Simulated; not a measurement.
SnS

Space group Fm-3m.

Input file:

```
crystal:
  lattice:
    - [0.0, 2.9, 2.9]
    - [2.9, 0.0, 2.9]
    - [2.9, 2.9, 0.0]
  atoms:
    - { symbol: Sn, position: [0.5, 0.5, 0.5] }
    - { symbol: S, position: [0.0, 0.0, 0.0] }
basis:
  ecutwfc: 420
  fft_grid_basis: typed
kpoints:
  mp_grid: { grid: [10, 10, 10] }
hamiltonian:
  xc: pbe
  pseudopotentials: { kind: paw }
scf:
  occupations: { method: gaussian, width: 0.05 }
output:
  forces: true
  stress: true
  eigenvalues: true
  bader: true
  write_density: true
  volumetric_format: npy
  elf: true
```

Launched as:

```sh
dft run input.yaml --threads 1 --pin off --max-ram 3072MiB --backend cpu --events-out ev --progress --plain --runs-dir out
```

The picture shows the conventional cell (a = 5.80 Å, b = 5.80 Å, c = 5.80 Å, α = 90.00°, β = 90.00°, γ = 90.00°).

Computed with DFT PBE, scalar-relativistic, plane waves, PAW.

How does the converged density differ from a superposition of free atoms?

S–Sn (2.90 Å): Δρ is +0.03 e/Å³ at the midpoint.
Over the whole cell, outside the masked cores, the largest gain, 0.05 e/Å³, lies 1.1 Å from a sulfur nucleus, and the largest loss, 0.03 e/Å³, lies 1.2 Å from a tin nucleus.
In all about 0.18 e an atom is rearranged against the free atoms.
Bader charges: Sn +1.01 and S −1.01 e.

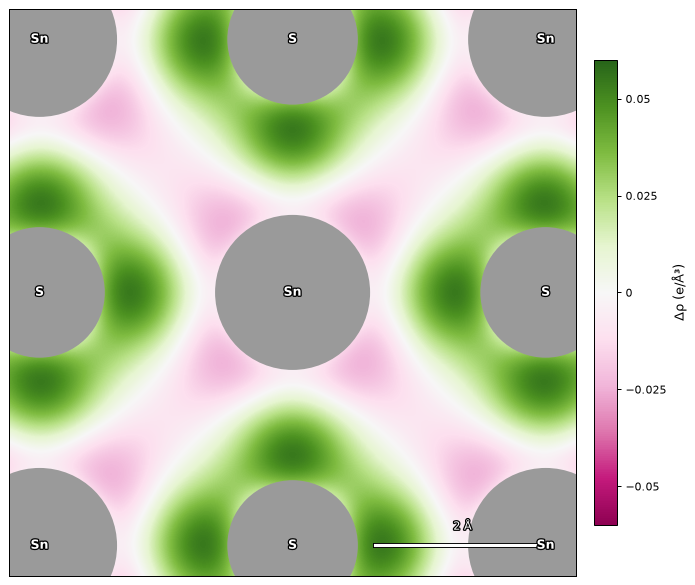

Computed deformation density: a map on the (001) plane of the conventional cell, with grey discs over the atomic cores.

Cores are masked to 0.9 Å (Sn) and 0.7 Å (S).

The plotted fields are those of the smooth pseudo-waves, so they aren't physical inside the PAW spheres.

Timing: the run behind this (2 atoms in its input) took 8.3 s on one thread of Arm Neoverse V2, with a peak memory of 0.32 GiB. The host was shared, and the program was a development build.
